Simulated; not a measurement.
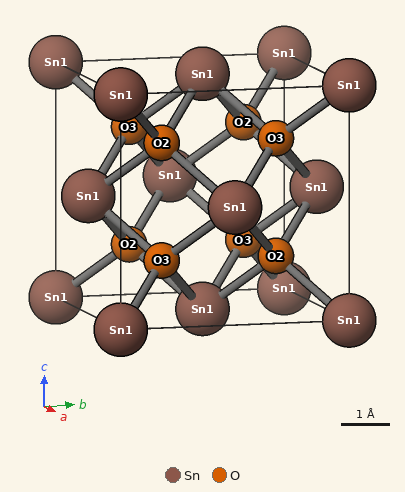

Figure 1. The structure as given in the input (ball-and-stick view of the cell 4 times as large as that of the calculation, set on its symmetry axes, seen slightly off an axis; atoms are numbered from 1 in the order of the input). Near neighbours in the crystal (not all of them lie inside the picture): Sn has 8 O at 2.18 Å; O has 4 Sn at 2.18 Å.

## Two runs on SnO₂

System: SnO₂ (3 atoms in the cell).
Method of run 1: DFT PBE, scalar-relativistic, plane waves, PAW, no spin polarisation.

The structure derives from a Materials Project entry. Text and figures count atoms from 1; the logs count them from 0 in places.

## Input file, run 1
```yaml
crystal:
  lattice:
    - [0.0, 2.5201700745, 2.5201700745]
    - [2.5201700745, 0.0, 2.5201700745]
    - [2.5201700745, 2.5201700745, 0.0]
  atoms:
    - { symbol: Sn, position: [0.0, 0.0, 0.0] }
    - { symbol: O, position: [0.25, 0.25, 0.25] }
    - { symbol: O, position: [0.75, 0.75, 0.75] }
basis:
  ecutwfc: 420
kpoints:
  mp_grid: { grid: [14, 14, 14] }
hamiltonian:
  xc: pbe
scf:
  occupations: { method: gaussian, width: 0.1 }
output:
  forces: true
  stress: true
  eigenvalues: true
```

Command:
```bash
dft run input.yaml --threads 1 --pin off --max-ram 1331MiB --backend cpu --events-out ev --progress --plain --runs-dir out
```

Hardware: 1 thread of an x86-64 CPU, shared host.

## Output, shortened to warnings, some set-up lines, iterations and results (run 1)
```
Basis set: ecut = 420 eV, 609 PW (Γ), exchange–correlation on 48×48×48 points (8 copies of the dense FFT grid, shifted against one another)
Symmetry: 48 space group operations
k-points: 104 of 2744
Initial density: superposition of atomic densities (neutral atoms: chi_scale 0, normalization atom), corrected by the library's trained network
[...]
SCF iter   1: F=—  HF=-7158.153458 eV  |F-HF|=—  |Δ(HF+E_count)|=         —  Δρ=5.66e-3  dr2=9.31e-3  ethr=1.77e-3  ⟨swp⟩=5.0  Hψ=8513  notcnv=0
SCF iter   2: F=—  HF=-7158.151230 eV  |F-HF|=—  |Δ(HF+E_count)|=   2.23e-3  Δρ=2.99e-3  dr2=1.96e-3  ethr=3.58e-5  ⟨swp⟩=2.1  Hψ=3630  notcnv=0
SCF iter   3: F=—  HF=-7158.150827 eV  |F-HF|=—  |Δ(HF+E_count)|=   4.03e-4  Δρ=5.98e-4  dr2=6.09e-5  ethr=7.54e-6  ⟨swp⟩=2.0  Hψ=2407  notcnv=0
SCF iter   4: F=—  HF=-7158.151028 eV  |F-HF|=—  |Δ(HF+E_count)|=   2.01e-4  Δρ=8.80e-5  dr2=1.54e-6  ethr=2.34e-7  ⟨swp⟩=2.8  Hψ=3305  notcnv=0
SCF iter   5: F=-7158.151033 eV  HF=-7158.151033 eV  |F-HF|=2.62e-8  |Δ(HF+E_count)|=   5.46e-6  Δρ=1.46e-5  dr2=3.90e-8  ethr=5.91e-9  ⟨swp⟩=2.0  Hψ=3050  notcnv=0
SCF iter   6: F=-7158.151033 eV  HF=-7158.151033 eV  |F-HF|=6.13e-9  |Δ(HF+E_count)|=   6.57e-9  Δρ=3.14e-6  dr2=7.79e-10  ethr=1.50e-10  ⟨swp⟩=3.3  Hψ=6775  notcnv=0
SCF 1 converged in 6 iterations: F = -7158.151033 eV  dr2 = 7.79e-10
SCF converged after 6 iterations
Free energy (F): -7158.151033 eV
Harris-Foulkes:  -7158.151033 eV  (|F-HF|=6.13e-9)
Internal energy: -7158.151032 eV  (E = F + TS)
E sigma→0 (E₀):  -7158.151033 eV
Entropy (-TS):   -0.000001 eV (-0.000 meV/atom)
Fermi energy:    12.313173 eV
--- Per-component energies (eV) ---
  E_band       = -0.770541
  E_kinetic    = 544.401352
  E_local      = -1165.682679  (includes V_loc(G=0)·N_el)
  E_nonlocal   = 67.296528
  E_hartree    = 640.892490
  E_xc         = -528.231270
  E_vxc        = -283.135025  (∫ρ·V_xc dr)
  E_paw        = -4464.676542  (= ΣΔE_a)
  E_vpaw       = -445.440094  (= ΣTr[D̂ρ^β])
  E_aug_tail   = 0.004909  (compensation charges beyond the density's cutoff)
  E_ewald      = -2252.155821
  E_smearing   = -0.000001  (= −TS)
  E_closure    = -0.000000  (closes the sum)
  Σ components = -7158.151033   (vs F -7158.151033, Δ=0.00e0)
--- Forces (eV/Å), atoms counted from 1 ---
  atom   1  Sn    -0.00000000     0.00000000     0.00000000
  atom   2  O      0.00000000    -0.00000000     0.00000000
  atom   3  O     -0.00000000     0.00000000     0.00000000
  max |Σ_I F_I| component: 6.94e-18 eV/Å
--- Stress (GPa, compression-positive) ---
       13.095253       0.000000      -0.000000
        0.000000      13.095253       0.000000
       -0.000000       0.000000      13.095253
  P = ⅓ Tr σ = 13.0953 GPa (130.953 kbar)
```

For run 2 the input was changed thus:
```diff
-    - [0.0, 2.5201700745, 2.5201700745]
-    - [2.5201700745, 0.0, 2.5201700745]
-    - [2.5201700745, 2.5201700745, 0.0]
+    - [0.0, 2.6809000005, 2.6809000005]
+    - [2.6809000005, 0.0, 2.6809000005]
+    - [2.6809000005, 2.6809000005, 0.0]
-  xc: pbe
+  xc: pbesol
```

Predict how the results change.

The total energies belong to different methods, so their difference says nothing on which is more stable or more accurate. The gap of 0.45 eV on the mesh closes. The pressure goes from 13.10 to −22.32 GPa. The volume per atom goes from 10.67 to 12.85 Å³. The functional changes from PBE to PBEsol. The number of SCF iterations is the same. The plane waves at Γ go from 609 to 749.

## Output, shortened to warnings, some set-up lines, iterations and results (run 2)
```
Basis set: ecut = 420 eV, 749 PW (Γ), exchange–correlation on 54×54×54 points (8 copies of the dense FFT grid, shifted against one another)
Symmetry: 48 space group operations
k-points: 104 of 2744
Initial density: superposition of atomic densities (neutral atoms: chi_scale 0, normalization atom), corrected by the library's trained network
[...]
SCF iter   1: F=—  HF=-7070.411785 eV  |F-HF|=—  |Δ(HF+E_count)|=         —  Δρ=1.38e-2  dr2=5.73e-2  ethr=1.77e-3  ⟨swp⟩=5.0  Hψ=8528  notcnv=0
SCF iter   2: F=—  HF=-7070.400050 eV  |F-HF|=—  |Δ(HF+E_count)|=   1.17e-2  Δρ=7.33e-3  dr2=1.77e-2  ethr=2.20e-4  ⟨swp⟩=2.0  Hψ=3833  notcnv=0
SCF iter   3: F=—  HF=-7070.394967 eV  |F-HF|=—  |Δ(HF+E_count)|=   5.08e-3  Δρ=1.00e-3  dr2=2.88e-4  ethr=6.82e-5  ⟨swp⟩=2.0  Hψ=2700  notcnv=0
SCF iter   4: F=—  HF=-7070.395029 eV  |F-HF|=—  |Δ(HF+E_count)|=   6.23e-5  Δρ=3.22e-4  dr2=1.64e-5  ethr=1.11e-6  ⟨swp⟩=2.0  Hψ=3113  notcnv=0
SCF iter   5: F=—  HF=-7070.395067 eV  |F-HF|=—  |Δ(HF+E_count)|=   3.79e-5  Δρ=4.87e-5  dr2=8.30e-7  ethr=6.32e-8  ⟨swp⟩=2.3  Hψ=2958  notcnv=0
SCF iter   6: F=-7070.395067 eV  HF=-7070.395067 eV  |F-HF|=1.17e-8  |Δ(HF+E_count)|=   3.78e-7  Δρ=5.22e-6  dr2=1.14e-8  ethr=3.85e-10  ⟨swp⟩=6.2  Hψ=8356  notcnv=0
SCF 1 converged in 6 iterations: F = -7070.395067 eV  dr2 = 1.14e-8
SCF converged after 6 iterations
Free energy (F): -7070.395067 eV
Harris-Foulkes:  -7070.395067 eV  (|F-HF|=1.17e-8)
Internal energy: -7070.393569 eV  (E = F + TS)
E sigma→0 (E₀):  -7070.394318 eV
Entropy (-TS):   -0.001498 eV (-0.499 meV/atom)
Fermi energy:    8.803423 eV
--- Per-component energies (eV) ---
  E_band       = -76.877606
  E_kinetic    = 530.455600
  E_local      = -1350.897104  (includes V_loc(G=0)·N_el)
  E_nonlocal   = 68.122783
  E_hartree    = 696.154962
  E_xc         = -519.954637
  E_vxc        = -278.223243  (∫ρ·V_xc dr)
  E_paw        = -4377.504655  (= ΣΔE_a)
  E_vpaw       = -438.650608  (= ΣTr[D̂ρ^β])
  E_aug_tail   = 0.004769  (compensation charges beyond the density's cutoff)
  E_ewald      = -2117.130703
  E_core_change = 0.355416  (= ΣΔE_core)
  E_smearing   = -0.001498  (= −TS)
  E_closure    = -0.000000  (closes the sum)
  Σ components = -7070.395067   (vs F -7070.395067, Δ=0.00e0)
--- Forces (eV/Å), atoms counted from 1 ---
  atom   1  Sn     0.00000000     0.00000000     0.00000000
  atom   2  O     -0.00000000    -0.00000000    -0.00000000
  atom   3  O      0.00000000     0.00000000    -0.00000000
  max |Σ_I F_I| component: 2.31e-17 eV/Å
--- Stress (GPa, compression-positive) ---
      -22.320023       0.000000       0.000000
        0.000000     -22.320023      -0.000000
       -0.000000      -0.000000     -22.320023
  P = ⅓ Tr σ = -22.3200 GPa (-223.200 kbar)
```

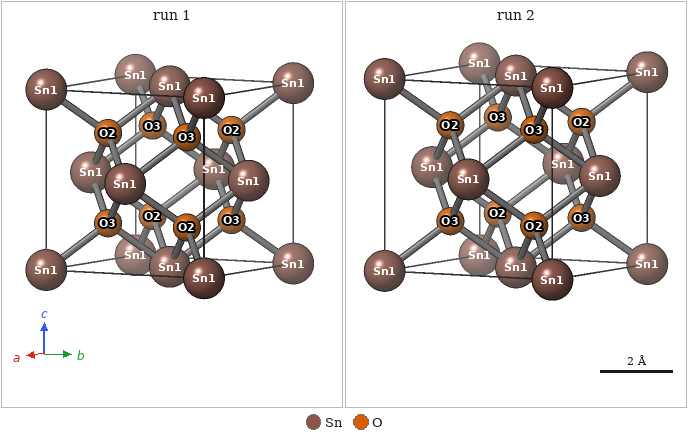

Figure 2. The two input geometries at one scale (ball-and-stick view of the cell 4 times as large as that of the calculation, set on its symmetry axes, seen at an oblique angle). The atoms keep their places relative to the cell (all moves are under 0.005 Å). The drawn cell changes as follows: a = b = c 5.040 → 5.362 Å (+6.4 %); the volume changes by +20.4 %. Among the contacts that change: Sn1–O2 2.183 → 2.322 Å.

## The two runs side by side

| quantity | run 1 | run 2 |
| --- | --- | --- |
| outcome | converged | converged |
| free energy per atom (eV) | −2386.0503 | −2356.7984 |
| energy per atom, smearing taken to zero (eV) | −2386.0503 | −2356.7981 |
| gap on the mesh (eV) | 0.45 | 0.00 |
| pressure (GPa) | 13.10 | −22.32 |
| volume per atom (Å³) | 10.67 | 12.85 |
| largest force (eV/Å) | 0.000 | 0.000 |
| SCF iterations | 6 | 6 |
| irreducible k-points | 104 | 104 |
| plane waves at Γ | 609 | 749 |
| wall time (shared host) | 5.6 s | 7.9 s |

For run 1: The cell is under a pressure of 13.1 GPa at this level, so it is not at its equilibrium volume. For run 2: The cell is under a tension of 22 GPa at this level, so it is not at its equilibrium volume.
